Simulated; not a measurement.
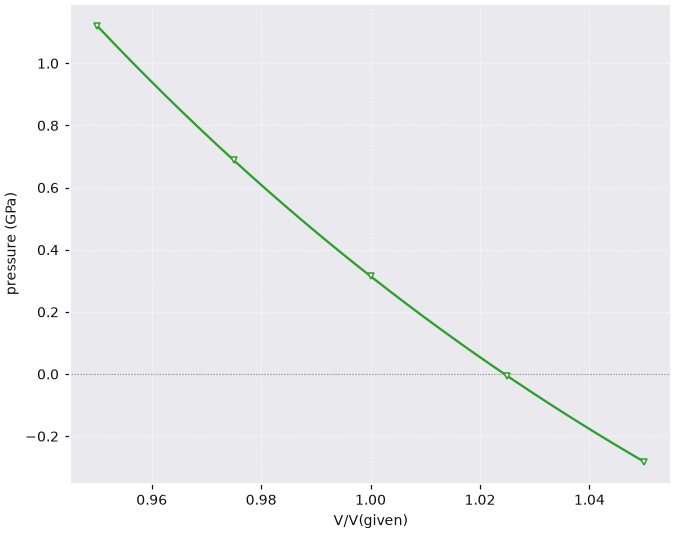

Pressure against V/V(given) for CsCl, space group Fm-3m (No. 225).

V(given) is 43.24 Å³/atom.

The pressure falls from 1.121 GPa at V/V(given) 0.950 to −0.282 GPa at 1.050, and changes sign near 1.025. The volume at zero pressure from a fit of the pressures is 44.3 Å³/atom. The bulk modulus from that fit is 12.2 GPa.

How it was computed, with an electronic-structure code: periodic Kohn-Sham DFT of a crystal at fixed atoms, scaled to the stated factor times the given cell; pressure positive in compression. Level: PBE.

method frozen-core PAW; relativity scalar; k mesh 6×6×6; occupations Fermi–Dirac; smearing width 0.02 eV; wave cutoff 420 eV; PAW set soft_2.

Cell as given: a = 4.964 Å, b = 4.964 Å, c = 4.964 Å, α = 60.00°, β = 60.00°, γ = 60.00°; 2 atoms.

Caveats: no spin-orbit coupling on heavy atoms.

Timing: 5 timed runs behind this (inputs of 2 atoms) took 2.6 to 9.3 s of wall time each (median 2.6 s), on one thread (processor not recorded). The program was a development build.
